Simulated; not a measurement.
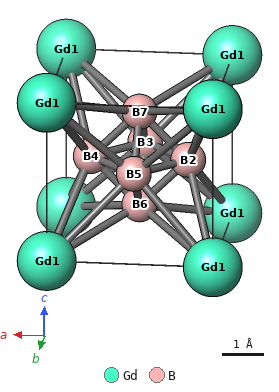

Starting structure of a crystal of GdB6 (set up in Pm-3m). Style: ball-and-stick. Shown: the cell of the calculation, from a free direction.

The start goes back to a measured structure.

The calculation used DFT, PAW plane waves, r2SCAN.

Input
```yaml
crystal:
  lattice:
    - [4.08208621, 0.0, 0.0]
    - [0.0, 4.08208621, 0.0]
    - [0.0, 0.0, 4.08208621]
  atoms:
    - { symbol: Gd, position: [0.0, 0.0, 0.0] }
    - { symbol: B, position: [0.207, 0.5, 0.5] }
    - { symbol: B, position: [0.5, 0.207, 0.5] }
    - { symbol: B, position: [0.793, 0.5, 0.5] }
    - { symbol: B, position: [0.5, 0.793, 0.5] }
    - { symbol: B, position: [0.5, 0.5, 0.207] }
    - { symbol: B, position: [0.5, 0.5, 0.793] }
kpoints:
  mp_grid: { grid: [6, 6, 6], shift: [0, 0, 0] }
magnetization:
  spin_polarized: true
scf:
  occupations: { method: methfessel_paxton, width: 0.0335 }
  lower_state_search: "off"
hamiltonian:
  pseudopotentials: { kind: paw }
  xc: r2scan
basis:
  ecutwfc: 500
  fft_grid_basis: typed
relax:
  max_steps: 40
  f_tol: 0.03
output:
  forces: true
  stress: true
  eigenvalues: true
  bader: true
  populations: true
  elf: true
  write_potential: true
  volumetric_format: npy
  dos:
    e_range: [-12, 8]
    de: 0.05
    projected: { site_lists: { B: [B], Gd: [Gd] } }
  write_density: true
checkpoint:
  read: saved_state
```

Command:
```bash
dft run input.yaml --threads 2 --pin off --max-ram 4096MiB --backend cpu --events-out ev --progress --plain --runs-dir out
```

### Where does the relaxation end?

The largest moves, 0.033 Å, are those of B2, B3, B4, B5, B6 and B7. B4 goes along +a. Gd stays in place. The cell doesn't change. Among the contacts that change: B2–B4 1.690 → 1.623 Å, B2–B3 1.691 → 1.739 Å, Gd1–B2 3.008 → 2.998 Å. The space group stays Pm-3m (No. 221). The energy falls by 33.8 meV per atom in 2 accepted moves (3 points after the start). The largest force component goes from 2.4 to 0.023 eV/Å. 1 step only repeated the SCF at the same geometry. The run took 45 s on 2 threads of Intel(R) Xeon(R) 6975P-C (Granite Rapids), with other jobs on the host, peak memory 0.6 GiB.

Step by step:

| step | E − E(0), meV/atom | largest force component, eV/Å | note |
| --- | --- | --- | --- |
| 0 | 0.00 | 2.3788 |  |
| 1 | -24.16 | 1.2718 |  |
| 2 | -33.77 | 0.0234 |  |
| 3 | -33.77 | 0.0233 | same geometry, SCF repeated |
